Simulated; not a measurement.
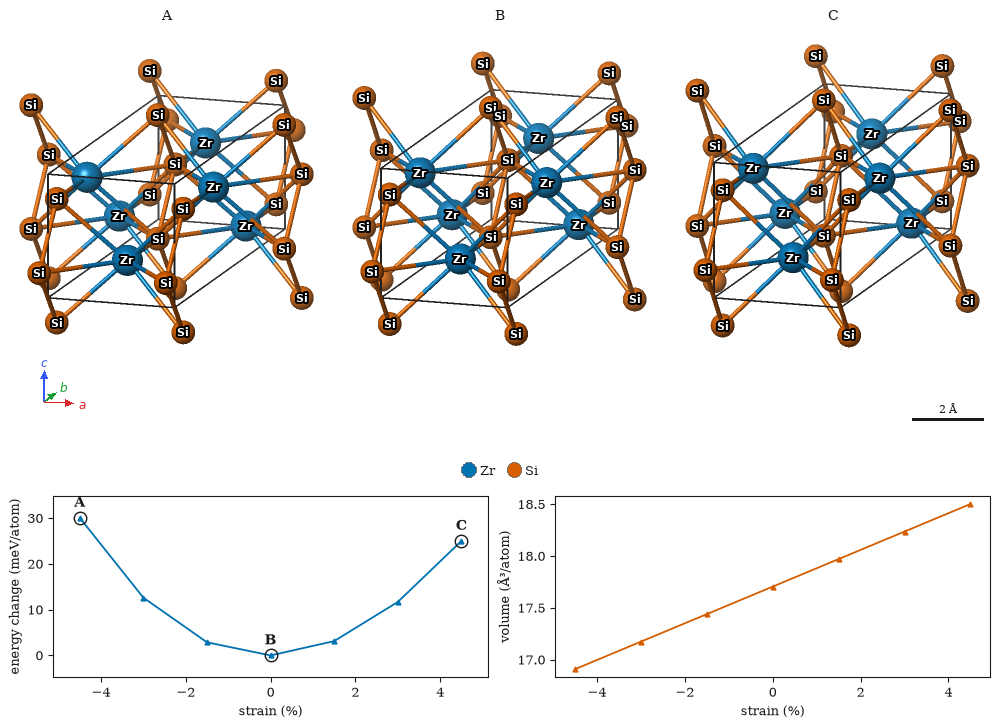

Members of a series of calculations on solid ZrSi (set up in Cmcm), marked on the first curve. The picture is a ball-and-stick view of the cell of the calculation, seen slightly off an axis.

Computed with an electronic-structure code, DFT PBE, scalar-relativistic, plane waves, PAW. Settings: plane-wave cutoff 420 eV; k-point mesh 10 × 4 × 10; occupations gaussian; smearing width 0.1 eV; no spin polarisation.

Question: Which kind of strain is it, and how does the structure respond?

Answer: Strain along c alone, the other axes held, atoms relaxed. A (strain −4.5 %): energy change 30.1 meV/atom, volume 16.91 Å³ per atom. B (strain 0.0 %): energy change 0.0 meV/atom, volume 17.71 Å³ per atom. C (strain 4.5 %): energy change 25.0 meV/atom, volume 18.50 Å³ per atom. The rest compares A with C. The drawn cell changes as follows: a unchanged at 3.772 Å, b unchanged at 9.961 Å, c 3.600 → 3.940 Å (+9.4 %); the volume changes by +9.4 %. Among the bonded contacts that change: Si–Si 2.394 → 2.510 Å, Si–Zr 2.691 → 2.805 Å, Si–Zr 2.734 → 2.768 Å.

Wall times with 8 atoms in the input, where recorded: PBE single point, 28 s; PBE relaxation (6 runs), 91 to 96 s each. They ran on one thread of Arm Neoverse V2. This isn't a like-for-like benchmark. The hosts were shared, so the times are rough. The program was a development build.
